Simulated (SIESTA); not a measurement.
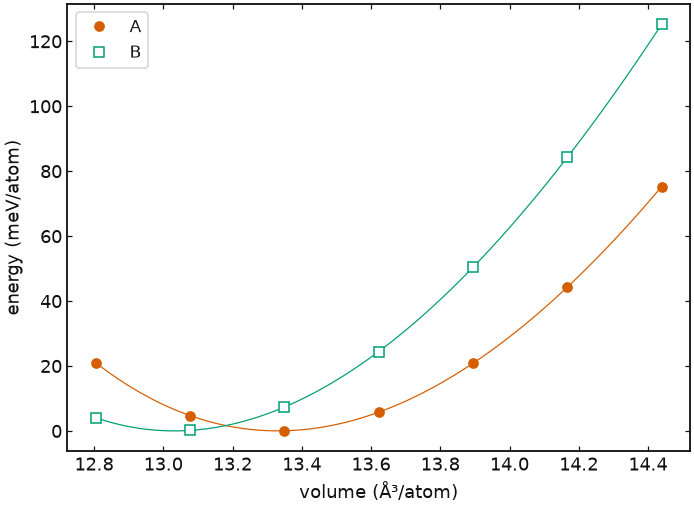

The figure shows the energy against volume, with one curve for each functional, for Ta₂N (space group P-3m1). The labels are replaced by letters. In alphabetical order the cases are: LDA; PBEsol.

Calculation (SIESTA 5.4.2): DFT in numerical atomic orbitals with pseudopotentials, no spin polarisation; energies at scaled volumes of the given cell, shape and fractions fixed, counted from the fit's minimum, third-order Birch-Murnaghan fit. All runs: no spin polarisation.

- k mesh: 10×10×6
- occupations: Fermi–Dirac
- smearing width: 0.05 eV
- potentials: PseudoDojo 0.4 standard, converted to PSML, two zetas on semicore shells

**Which letter stands for which functional?**

A: PBEsol; B: LDA.

Keep in mind: mulliken charges of long orbitals; short basis over semicore shells; the atomic fractions, and in a volume scan the shape, are frozen while scaling, which makes layered, chain and framework solids too stiff.

Run times: 15 of the runs behind this (SIESTA; inputs of 3 atoms) took 64 s to 10 min of wall time each (median 81 s), on one thread of Arm Neoverse V2 or Intel Xeon 6975P-C (Granite Rapids). The hosts were shared with other jobs.
